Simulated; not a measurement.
A series of calculations on TaN

## 1. Vibrations

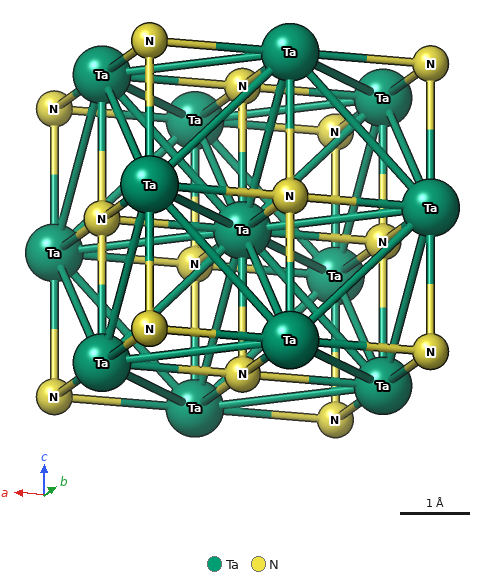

Lattice vibrations of a crystal of TaN relaxed at 16 GPa, space group Fm-3m (No. 225), at the zone centre. A ball-and-stick model of the conventional cell (4 times the calculation's cell), seen from a free direction. Lengths and directions refer to the drawn axes.

Theory: DFT PBE, scalar-relativistic, plane waves, PAW.

Input file:
```yaml
crystal:
  lattice:
    - [0.0, 2.1768975425, 2.1768975425]
    - [2.1768975425, 0.0, 2.1768975425]
    - [2.1768975425, 2.1768975425, 0.0]
  atoms:
    - { symbol: Ta, position: [0.5, 0.5, 0.5] }
    - { symbol: "N", position: [0.0, 0.0, 0.0] }
basis:
  ecutwfc: 420
kpoints:
  mp_grid: { grid: [16, 16, 16] }
hamiltonian:
  xc: pbe
scf:
  occupations: { method: fermi_dirac, width: 0.15 }
output:
  eigenvalues: true
phonons:
  method: dfpt
  eigenvectors: true
```

Launched with:
```bash
dft run input.yaml --threads 1 --pin off --max-ram 3072MiB --backend cpu --events-out ev --progress --plain --runs-dir out
```

The frequencies depend somewhat on the k-mesh and the smearing.

> Which optical modes does it have, at what frequencies, and is it stable there?

The calculation's cell holds 2 atoms, so there are 3 optical modes, in 1 level. The optical modes span T₁u. No level is unstable.

| level | symmetry | frequency (cm⁻¹) | activity |
| --- | --- | --- | --- |
| 1 | T₁u | 439 | infrared-active |

In this calculation the crystal has no gap, so free carriers would screen its infrared response.

The displacement patterns (one member of each degenerate set):

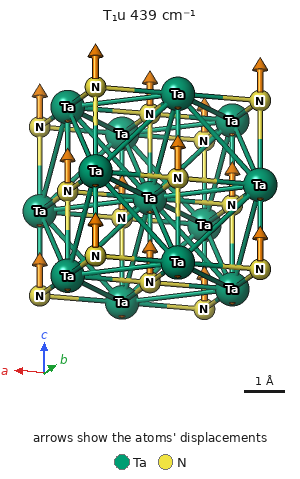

## 2. Vibrations

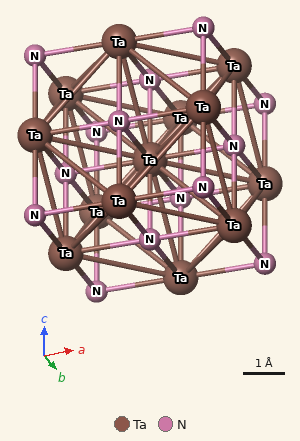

Lattice vibrations of solid TaN, space group Fm-3m (No. 225), at the zone centre. The picture is a ball-and-stick view of the conventional cell (4 times the calculation's cell), seen from a free direction. Lengths and directions refer to the drawn axes.

Theory: DFT PBEsol, scalar-relativistic, plane waves, PAW.

The input:
```yaml
crystal:
  lattice:
    - [0.0, 2.1884211804, 2.1884211804]
    - [2.1884211804, 0.0, 2.1884211804]
    - [2.1884211804, 2.1884211804, 0.0]
  atoms:
    - { symbol: Ta, position: [0.5, 0.5, 0.5] }
    - { symbol: "N", position: [0.0, 0.0, 0.0] }
basis:
  ecutwfc: 420
kpoints:
  mp_grid: { grid: [16, 16, 16] }
hamiltonian:
  xc: pbesol
scf:
  occupations: { method: fermi_dirac, width: 0.15 }
output:
  eigenvalues: true
phonons:
  method: dfpt
  eigenvectors: true
```

Run as
```bash
dft run input.yaml --threads 1 --pin off --max-ram 3072MiB --backend cpu --events-out ev --progress --plain --runs-dir out
```

The frequencies depend somewhat on the k-mesh and the smearing.

Q: Give the spectrum at this point.

A: The calculation's cell holds 2 atoms, so there are 3 optical modes, in 1 level. The optical modes span T₁u. No level is unstable.

```json
{"level": "1", "symmetry": "T₁u", "frequency (cm⁻¹)": "410", "activity": "infrared-active"}
```

In this calculation the crystal has no gap, so free carriers would screen its infrared response.

The modes drawn as arrows (one member of each degenerate set):

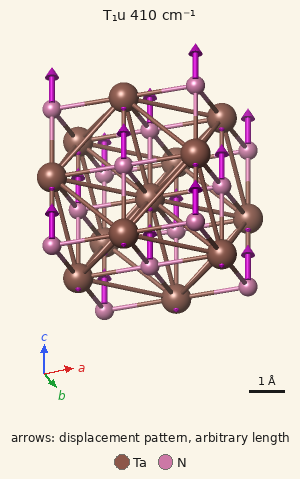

## 3. One mode

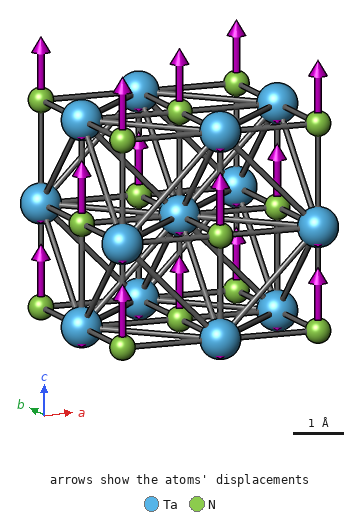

One vibrational mode of solid TaN relaxed at 15 GPa at the zone centre. The purple arrows give the relative displacements of the atoms. Style: ball-and-stick. Shown: the conventional cell (4 times the calculation's cell), slightly off an axis. Lengths and directions refer to the drawn axes.

Level of theory: DFT PBEsol, scalar-relativistic, plane waves, PAW.

Input file:
```yaml
crystal:
  lattice:
    - [0.0, 2.1603515363, 2.1603515363]
    - [2.1603515363, 0.0, 2.1603515363]
    - [2.1603515363, 2.1603515363, 0.0]
  atoms:
    - { symbol: Ta, position: [0.5, 0.5, 0.5] }
    - { symbol: "N", position: [0.0, 0.0, 0.0] }
basis:
  ecutwfc: 420
kpoints:
  mp_grid: { grid: [16, 16, 16] }
hamiltonian:
  xc: pbesol
scf:
  occupations: { method: fermi_dirac, width: 0.15 }
output:
  eigenvalues: true
phonons:
  method: dfpt
  eigenvectors: true
```

Launched with:
```bash
dft run input.yaml --threads 1 --pin off --max-ram 3072MiB --backend cpu --events-out ev --progress --plain --runs-dir out
```

The frequencies depend somewhat on the k-mesh and the smearing.

> What mode is this, and where does it lie in the spectrum?

This is the T₁u mode (triply degenerate; one member of the set is drawn) at 57.0 meV, the only optical level, infrared-active by symmetry. The N sublattice moves against the Ta sublattice, along c; it stretches short N–Ta bonds (2.16 Å); the kinetic energy is shared as N 93 %, Ta 7 %. In this calculation the crystal has no gap, so free carriers would screen its infrared response.

## 4. One mode

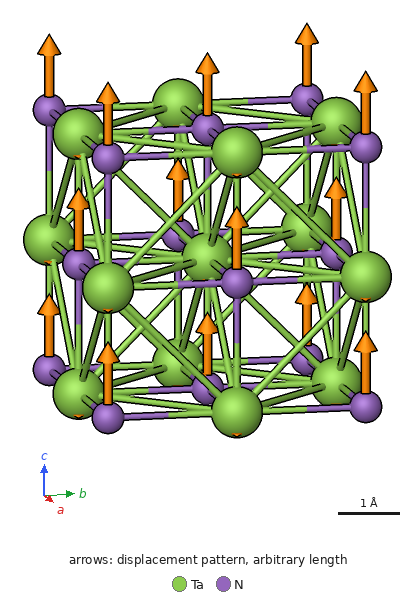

One vibrational mode of crystalline TaN relaxed at 8 GPa at the zone centre. Displacements are drawn as orange arrows; their common scale and sign are arbitrary. A ball-and-stick model of the conventional cell (4 times the calculation's cell), seen slightly off an axis. Lengths and directions refer to the drawn axes.

Theory: DFT PBEsol, scalar-relativistic, plane waves, PAW.

Input file:
```yaml
crystal:
  lattice:
    - [0.0, 2.1728286186, 2.1728286186]
    - [2.1728286186, 0.0, 2.1728286186]
    - [2.1728286186, 2.1728286186, 0.0]
  atoms:
    - { symbol: Ta, position: [0.5, 0.5, 0.5] }
    - { symbol: "N", position: [0.0, 0.0, 0.0] }
basis:
  ecutwfc: 420
kpoints:
  mp_grid: { grid: [16, 16, 16] }
hamiltonian:
  xc: pbesol
scf:
  occupations: { method: fermi_dirac, width: 0.15 }
output:
  eigenvalues: true
phonons:
  method: dfpt
  eigenvectors: true
```

Launched with:
```bash
dft run input.yaml --threads 1 --pin off --max-ram 3072MiB --backend cpu --events-out ev --progress --plain --runs-dir out
```

The frequencies depend somewhat on the k-mesh and the smearing.

Q: What mode is this, and where does it lie in the spectrum?

A: This is the T₁u mode (triply degenerate; one member of the set is drawn) at 438 cm⁻¹, the only optical level, infrared-active by symmetry. The N sublattice moves against the Ta sublattice, along c; it stretches short N–Ta bonds (2.17 Å); the kinetic energy is shared as N 93 %, Ta 7 %. In this calculation the crystal has no gap, so free carriers would screen its infrared response.

## 5. Softest mode

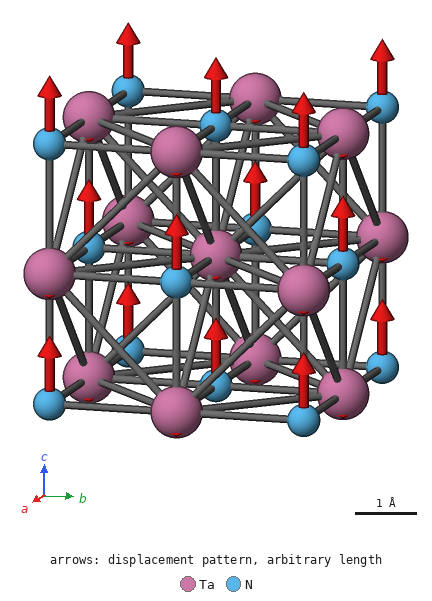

The lowest optical mode of solid TaN relaxed at 3 GPa, space group Fm-3m (No. 225), at the zone centre. The red arrows give the relative displacements of the atoms. Style: ball-and-stick. Shown: the conventional cell (4 times the calculation's cell), slightly off an axis. Lengths and directions refer to the drawn axes.

All numbers below come from an electronic-structure code, DFT PBEsol, scalar-relativistic, plane waves, PAW. Settings: plane-wave cutoff 420 eV; k-point mesh 16 × 16 × 16; occupations fermi dirac; smearing width 0.15 eV; target pressure 3 GPa; no spin polarisation.

The frequencies depend somewhat on the k-mesh and the smearing.

### Is the structure stable against all modes at this point?

Yes: this softest mode has a real frequency, and so have all others here. That speaks for this wave vector alone: the rest of the zone isn't judged here. This is the T₁u mode (triply degenerate; one member of the set is drawn) at 52.2 meV, the only optical level, infrared-active by symmetry. The N sublattice moves against the Ta sublattice, along c; it stretches short N–Ta bonds (2.18 Å); the kinetic energy is shared as N 93 %, Ta 7 %. In this calculation the crystal has no gap, so free carriers would screen its infrared response.

## 6. Softest mode

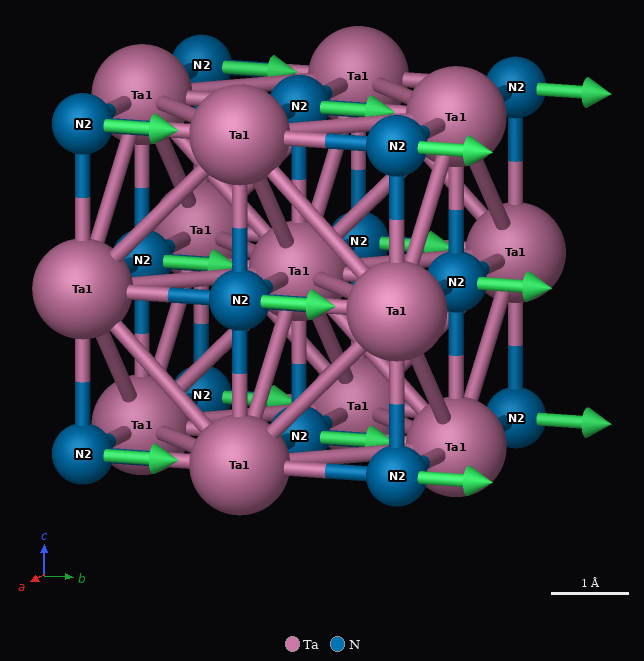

The lowest optical mode of crystalline TaN at 1.02 times its rest volume, space group Fm-3m (No. 225), at the zone centre. Displacements are drawn as green arrows; their common scale and sign are arbitrary. A ball-and-stick model of the conventional cell (4 times the calculation's cell), seen slightly off an axis. Lengths and directions refer to the drawn axes.

These are results of DFT PBEsol, scalar-relativistic, plane waves, PAW, not measurements. Set-up: plane-wave cutoff 420 eV; k-point mesh 16 × 16 × 16; occupations fermi dirac; smearing width 0.15 eV; no spin polarisation.

The frequencies depend somewhat on the k-mesh and the smearing.

Is this crystal at a minimum with respect to the drawn distortion?

Answer. Yes: this softest mode has a real frequency, and so have all others here. That speaks for this wave vector alone: the rest of the zone isn't judged here. This is the T₁u mode (triply degenerate; one member of the set is drawn) at 11.5 THz, the only optical level, infrared-active by symmetry. The N sublattice moves against the Ta sublattice, along b; it stretches short N–Ta bonds (2.20 Å); the kinetic energy is shared as N 93 %, Ta 7 %. In this calculation the crystal has no gap, so free carriers would screen its infrared response.

Wall-clock times: PBE phonon run, 27 s on one thread of AMD EPYC 7R43 (Zen 3); PBEsol phonon run (5 runs), 35 to 38 s each on one thread of Intel Xeon Platinum 8175M (Skylake/Cascade Lake). The times give a sense of scale, and aren't a controlled comparison. The hosts were shared with other jobs. The program was a development build.
